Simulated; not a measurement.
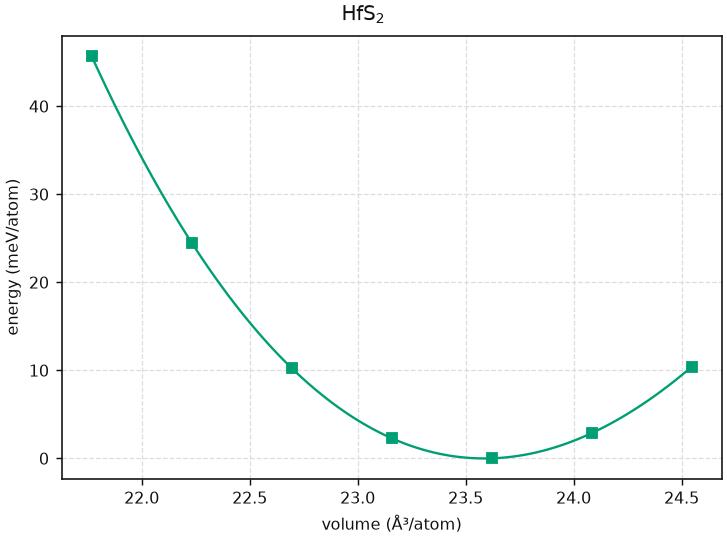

The picture above shows the energy against volume for HfS₂, space group P-3m1 (No. 164).

Structure:
```
CELL_PARAMETERS angstrom
3.63966 0.00000 0.00000
-1.81983 3.15204 0.00000
0.00000 0.00000 6.05556
ATOMIC_POSITIONS crystal
Hf 0.00000 0.00000 0.00000
S 0.33333 0.66667 0.23605
S 0.66667 0.33333 0.76395
```

Method: plane-wave DFT, no spin polarisation; energies at scaled volumes of the given cell, shape and fractions fixed, counted from the fit's minimum, third-order Birch-Murnaghan fit. Level: PBE.

k mesh 8×8×5; occupations Fermi–Dirac; smearing width 0.05 eV; potentials PseudoDojo standard; wave cutoff 789.1 eV; density cutoff 3157 eV.

From this curve and the settings, what does the calculation give for the pressure at the same points?

The pressure falls from 8.61 GPa at volume 21.77 Å³/atom to −3.36 GPa at 24.55 Å³/atom, and changes sign near 23.59 Å³/atom.

```
volume (Å³/atom)  pressure (GPa)
           21.77            8.61
           22.23            6.09
           22.69            3.81
           23.16            1.74
           23.62           -0.13
           24.08           -1.82
           24.55           -3.36
```

Keep in mind: the atomic fractions, and in a volume scan the shape, are frozen while scaling, which makes layered, chain and framework solids too stiff.

Cost: the PBE equation of state behind this (3 atoms in its input) needed 22 s on 2 threads of Arm Neoverse V2. The host was shared, so the time is rough. The program was a development build.
